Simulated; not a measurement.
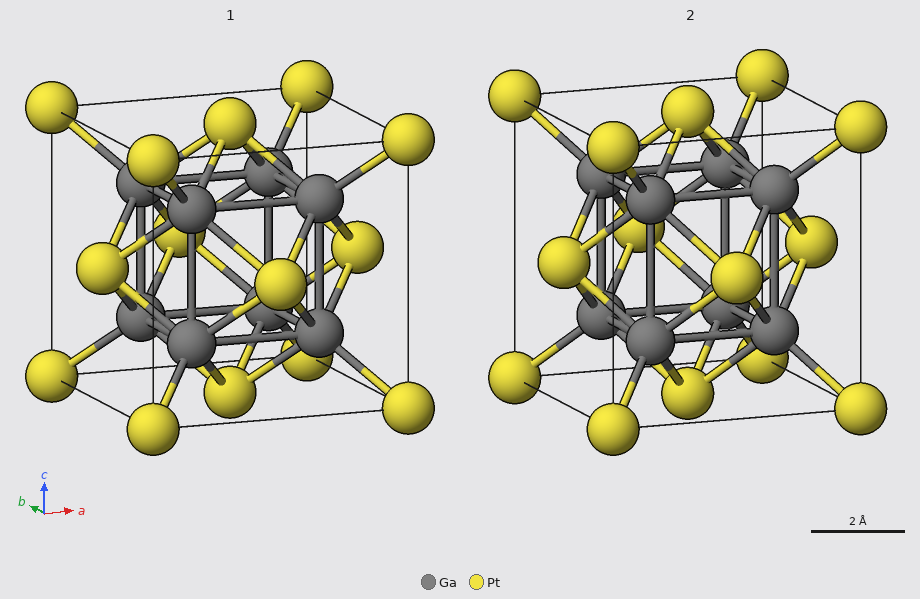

Two geometries of crystalline Ga₂Pt (set up in Fm-3m): one is the relaxed structure, the other was perturbed away from it. The picture is a ball-and-stick view of the conventional cell (2 times the calculation's cell), seen slightly off an axis. Lengths and directions refer to the drawn axes.

Theory: DFT PBEsol, scalar-relativistic, plane waves, PAW. (plane-wave cutoff 420 eV; k-point mesh 8 × 8 × 6; occupations gaussian; smearing width 0.1 eV; no spin polarisation)

Question: Which one is perturbed?

Answer: Structure 2 is the perturbed one. Biaxial strain in the a–b plane, −3.0 %, is applied. The c axis and the atoms are relaxed. The volume changes by −1.3 %, with a = b 5.919 → 5.742 Å (−3.0 %), c 5.919 → 6.213 Å (+5.0 %). No atom moves by more than 0.005 Å relative to the cell. Among the bonded contacts that change: Ga–Ga 2.960 → 2.871 to 3.106 Å, Ga–Pt 2.563 → 2.556 Å. The space group (tolerance 0.01 Å) goes from Fm-3m (No. 225) to I4/mmm (No. 139). The energy rises by 8.7 meV per atom. Pressure: 0.1 GPa before, 1.5 GPa after. The principal stresses (compression positive) are 0.0 GPa along c and 2.3 GPa across it.

Wall time of the runs with 6 atoms in the input, where recorded: PBEsol single point, 18 s; PBEsol cell relaxation, 1.8 min. They ran on one thread of Arm Neoverse V1. This isn't a like-for-like benchmark. The hosts were shared with other jobs. The program was a development build.
